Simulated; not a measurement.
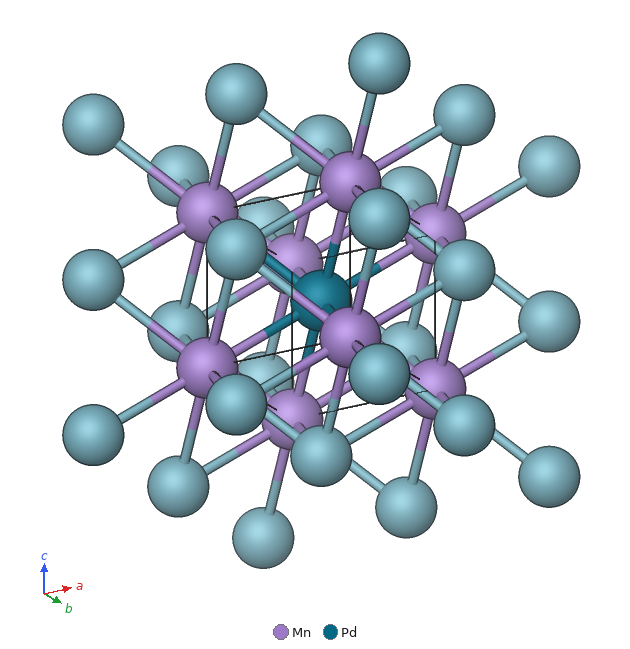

The figure gives a ball-and-stick picture of the atoms, viewed from a general direction. The frame is the conventional unit cell; atoms at its boundary are shown with their periodic copies. The first bonded neighbours in the surrounding cells are also shown, in fainter colours. Cell: a = 3.110 Å, b = 3.110 Å, c = 3.110 Å, α = 90.00°, β = 90.00°, γ = 90.00°.

Explain the picture.

The formula is MnPd. The symmetry is that of Pm-3m (No. 221), on a primitive cubic lattice. The arrangement is known as caesium chloride (CsCl, B2) type. There are 2 atoms in the cell: 1 Mn, 1 Pd. Mn sits among eight Pd in a cubic arrangement at about 2.7 Å. The Pd atoms are each bonded to eight Mn in a cubic arrangement at about 2.7 Å. The bonds build a three-dimensional framework.

Its origin is a structure listed in the Materials Project. Earlier steps of the study may have refined or changed the cell and positions. It went into a calculation with the program.

At this level of theory the cell isn't at rest (stretched, at -5 GPa), so its distances can differ from those at equilibrium, the more so the softer the solid.

Run time: the PBEsol single point behind this (2 atoms in its input) took 3.5 s (wall time) on one thread (processor not recorded). Command: `dft run input.yaml --threads 1 --pin off --max-ram 1228MiB --backend cpu --events-out ev --progress --plain --runs-dir out`. The program was a development build.
